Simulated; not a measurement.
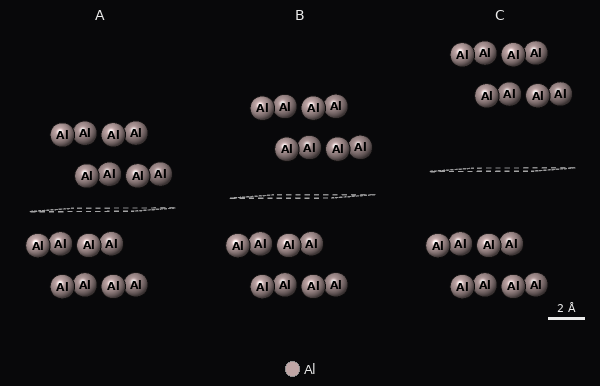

Frames of a one-coordinate scan of crystalline Al (Fm-3m). The picture is a spheres-only view of the layers on both sides of the dashed plane, seen from the side, nearly along that plane.

Theory: DFT LDA, scalar-relativistic, plane waves, PAW. Settings: plane-wave cutoff 420 eV; k-point mesh 19 × 19 × 4; occupations gaussian; smearing width 0.15 eV; no spin polarisation. Energies (free energies at the smearing named) are counted from the cell as listed in its source, which wasn't relaxed.

### Which coordinate changes from frame to frame?

The crystal is pulled apart rigidly along the normal of the (1 1 1) plane of the conventional cell, at a cut between a plane of Al below and one of Al above, 2.34 Å apart. In the frames the opening is 1.50 Å (A), 3.00 Å (B), 6.00 Å (C). One cut stands in each cell, which starts 14.0 Å high; nothing is relaxed, and the dashed outline marks the cut. Their energies are 1.462 J/m², 1.901 J/m², 1.966 J/m².

Time and hardware: 12 of the runs behind this (LDA single point; inputs of 6 atoms) took 3.2 to 6.1 s of wall time each (median 4.8 s), on 2 threads of Intel Xeon 6975P-C (Granite Rapids). The hosts were shared, so the times are rough. The program was a development build.
